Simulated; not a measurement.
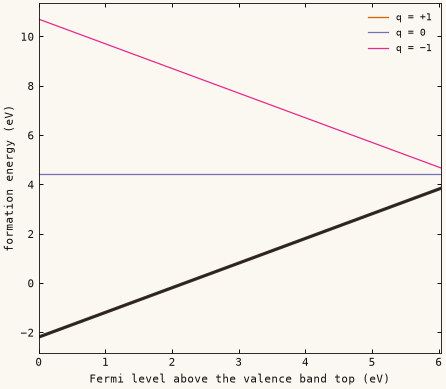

Figure. Formation energy of each charge state against the Fermi level for substitution (removed O, added F) in Al₂O₃. The thick line follows the lowest charge state; the axis spans the host's computed gap.

Of the charges run, +1 is the lowest at every Fermi level in the gap, so no transition level between them lies inside it. Of the charges run, the lowest is +1 at the valence band top, +1 at mid-gap and +1 at the conduction band bottom, 6.03 eV higher. With the Fermi level at mid-gap the formation energy is 0.8 eV against the elements' standard states.

How it was computed, with an electronic-structure code: charge states of a point defect in a periodic supercell, each relaxed, energies over the elements' standard states with the Fermi level at the host's valence band top, point-charge and potential alignment terms added, no band filling term, levels over that top; plane waves with PAW datasets; energies extrapolated to zero smearing. Level: PBEsol, allowed.

| setting | value |
| --- | --- |
| host atoms in supercell | 40 |
| wave cutoff | 420 eV |
| k mesh | 2×2×2 |
| occupations | Gaussian |
| smearing width | 0.01 eV |
| k shift | (0.5, 0.5, 0.5) (mesh steps) |
| start displacement | 0 Å |
| defect kind | substitution |
| removed element | O |
| added element | F |
| defect place | (0.9441, 0.5559, 0.25) (fraction of the host cell vector) |
| host gap | 6.03 eV |
| static dielectric xx yy zz | (9.72, 9.72, 11.81) |

Cell as given: a = 5.140 Å, b = 5.140 Å, c = 5.140 Å, α = 55.34°, β = 55.34°, γ = 55.34°; 10 atoms.

Limits of the calculation: charged cell in a neutralising background; coarse k mesh; fractional moment from partly filled bands; narrow smearing for a metal; potential alignment in doubt; small supercell; symmetry that the supercell leaves at the site kept.

Wall time of the runs with 40 atoms in the input: PBEsol single point, 3.5 s; PBEsol relaxation (3 runs), 44 s to 2.6 min each. They ran on 4 threads of Arm Neoverse N1. Launch command: `dft run input.yaml --threads 4 --pin off --max-ram 10240MiB --backend cpu --events-out ev --progress --plain --runs-dir out`. This isn't a like-for-like benchmark. The machines were shared, so the times are rough. The program was a development build.
